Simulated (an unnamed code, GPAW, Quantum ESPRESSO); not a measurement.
Misses of the computed equilibrium volume against measured values for 11 crystals, in order of the measured value (10.13 to 34.16 Å³/atom). Calculated with the unnamed code, GPAW, Quantum ESPRESSO for static lattices; spin-orbit coupling is off unless named.

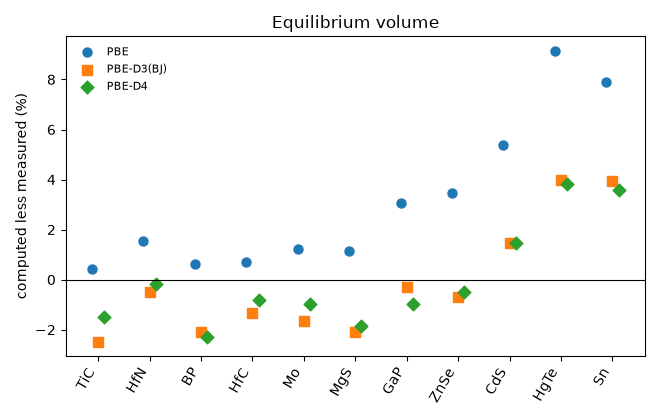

### Read the plot: how do the levels err?

PBE-D4 lies closest. Mean absolute errors: PBE-D4 1.6, PBE-D3(BJ) 1.9, PBE 3.1 %; mean signed errors: PBE +3.1, PBE-D3(BJ) -0.2, PBE-D4 -0.0. The worst miss is PBE on HgTe (+9.1). Measured values are compiled from printed reference works.

The unnamed code was a development build. Quantum ESPRESSO was version 7.5.
